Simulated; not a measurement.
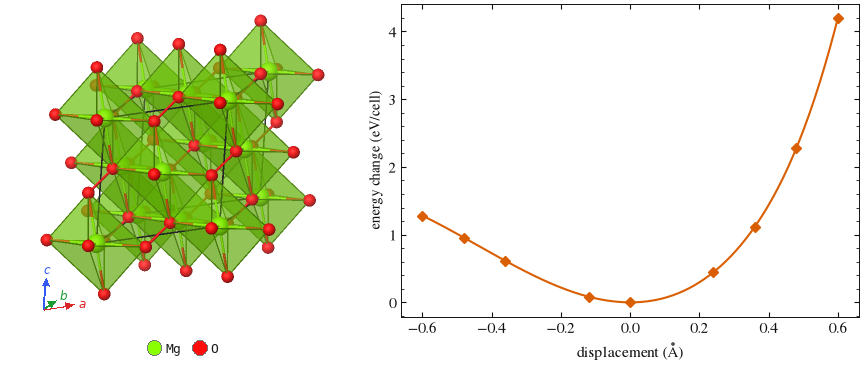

The plot gives the computed energy change against displacement for MgO₂, space group R-3m (No. 166). The cell is drawn beside the plot.

Structure:
```yaml
crystal:
  lattice:
    - [-3.15696, -1.82267, 3.46195]
    - [3.15696, -1.82267, 3.46195]
    - [0.00000, 3.64534, 3.46195]
  atoms:
    - { symbol: Mg, position: [0.00000, 0.00000, 0.00000] }
    - { symbol: Mg, position: [0.50000, 0.50000, 0.00000] }
    - { symbol: Mg, position: [0.50000, 0.00000, 0.50000] }
    - { symbol: Mg, position: [0.00000, 0.50000, 0.50000] }
    - { symbol: O, position: [0.42912, 0.42912, 0.42912] }
    - { symbol: O, position: [0.92912, 0.92912, 0.42912] }
    - { symbol: O, position: [0.92912, 0.42912, 0.92912] }
    - { symbol: O, position: [0.42912, 0.92912, 0.92912] }
    - { symbol: O, position: [0.57088, 0.57088, 0.57088] }
    - { symbol: O, position: [0.07088, 0.07088, 0.57088] }
    - { symbol: O, position: [0.07088, 0.57088, 0.07088] }
    - { symbol: O, position: [0.57088, 0.07088, 0.07088] }
```

Computed with an electronic-structure code: one atom of a crystal moved along a line, all else fixed, by plane-wave density functional theory with PAW datasets, free energies less that of the undisturbed cell, pressure positive in compression; scalar-relativistic. Level: r2SCAN, no spin polarisation.

- wave cutoff: 500 eV
- k mesh: 6×6×6
- occupations: Gaussian
- smearing width: 0.05 eV
- k shift: (0, 0, 0) (mesh steps)
- start: relaxed
- moved atom: 5
- direction: (0, −0.8778, −0.4791) (Cartesian unit vector)

From this curve and the settings, what does the calculation give for the force along the direction (sum over moved atoms), pressure and gap on the k mesh at the same points?

The force along the direction (sum over moved atoms) goes from 2.5 eV/Å at displacement −0.60 Å to −20.3 eV/Å at 0.60 Å, not monotonically, with a high of 2.9 eV/Å at −0.48 Å, and changes sign near 0.00 Å. The pressure goes from 3.521 GPa at displacement −0.60 Å to 8.969 GPa at 0.60 Å, not monotonically, with a low of −0.001 GPa at 0.00 Å. The gap on the k mesh stays open and runs from 2.749 eV at displacement −0.60 Å to 0.736 eV at 0.60 Å, with its largest value, 3.173 eV, at −0.12 Å.

```csv
displacement (Å),force along the direction (sum over moved atoms) (eV/Å),pressure (GPa),gap on the k mesh (eV)
-0.60,2.5,3.521,2.749
-0.48,2.9,2.969,2.834
-0.36,2.8,2.207,2.959
-0.12,1.3,0.561,3.173
0.00,0.0,-0.001,3.160
0.24,-4.1,0.328,2.412
0.36,-7.4,1.711,1.796
0.48,-12.3,4.402,1.212
0.60,-20.3,8.969,0.736
```

Cost: 9 of the runs behind this (r2SCAN single point; inputs of 12 atoms) needed 10 to 34 s of wall time each (median 27 s), on one thread of AMD EPYC 9R45 (Zen 5). Launch command: `dft run input.yaml --threads 1 --pin off --max-ram 2560MiB --backend cpu --events-out ev --progress --plain --runs-dir out`. The hosts were shared with other jobs. The program was a development build.
